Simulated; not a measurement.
Take the following structure.

```cif
data_structure
_symmetry_space_group_name_H-M 'R -3 m :H'
_symmetry_Int_Tables_number 166
_cell_length_a 3.9221
_cell_length_b 3.9221
_cell_length_c 18.9349
_cell_angle_alpha 90.000
_cell_angle_beta 90.000
_cell_angle_gamma 120.000
_cell_volume 252.25
loop_
_atom_site_label
_atom_site_type_symbol
_atom_site_symmetry_multiplicity
_atom_site_Wyckoff_symbol
_atom_site_fract_x
_atom_site_fract_y
_atom_site_fract_z
_atom_site_occupancy
Te1 Te 6 c 0.33333 0.66667 0.27052 1
Pt1 Pt 6 c 0.66667 0.33333 0.20488 1
```

Question: What does this file describe?

Answer: It has the composition TePt. The symmetry is that of R-3m (No. 166), on a rhombohedral (trigonal R) lattice. The cell has 12 atoms, namely 6 Te, 6 Pt. The neighbours of Te are three Pt in a trigonal pyramidal arrangement at 2.58 Å. About every Pt there are three Te in a trigonal pyramidal arrangement at 2.58 Å. Not all metal-metal contacts are counted. The bonds build TePt layers parallel to (001).

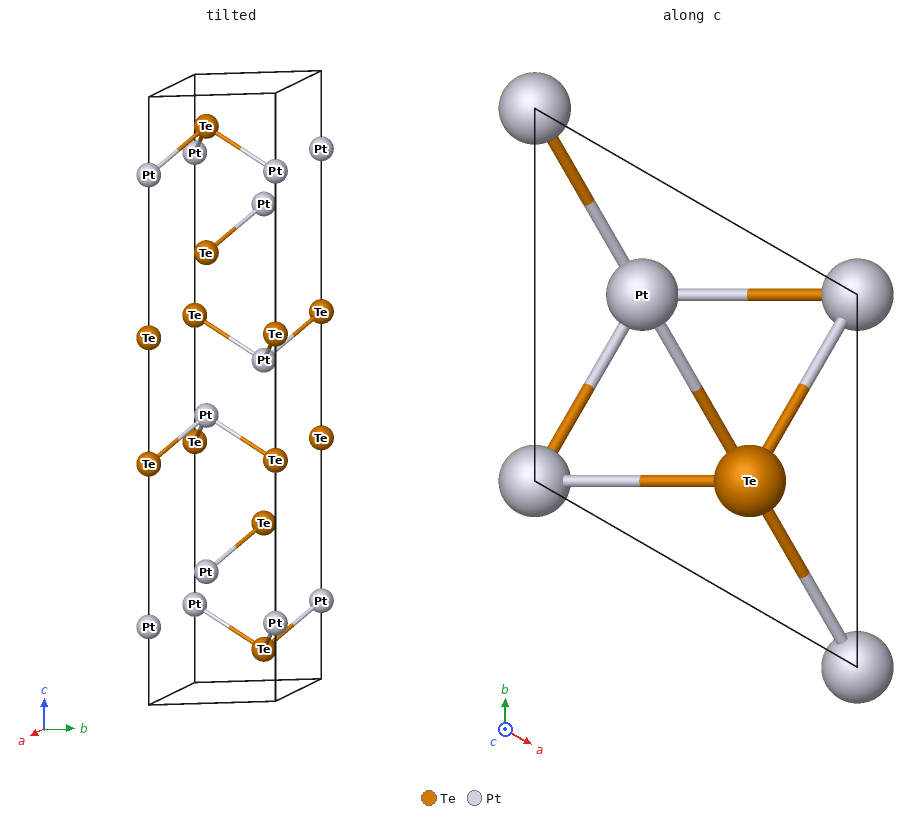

Ball-and-stick drawing of the structure, looking slightly off an axis and along the c axis. One conventional unit cell is framed, with atoms on its boundary repeated. Colours: tellurium orange, platinum light grey.

The initial geometry was a structure as deposited in the Crystallography Open Database. It was relaxed at fixed volume with the program, DFT PBE+D3(BJ), scalar-relativistic, plane waves, PAW.

At this level of theory the cell isn't at rest (compressed, at 6 GPa), so its distances can differ from those at equilibrium, the more so the softer the solid.

Cost: the PBE+D3(BJ) fixed-volume relaxation behind this (4 atoms in its input) took 3 min of wall time on one thread (processor not recorded). Launch command: `dft run input.yaml --threads 1 --pin off --max-ram 2560MiB --backend cpu --events-out ev --progress --plain --runs-dir out`. The program was a development build.
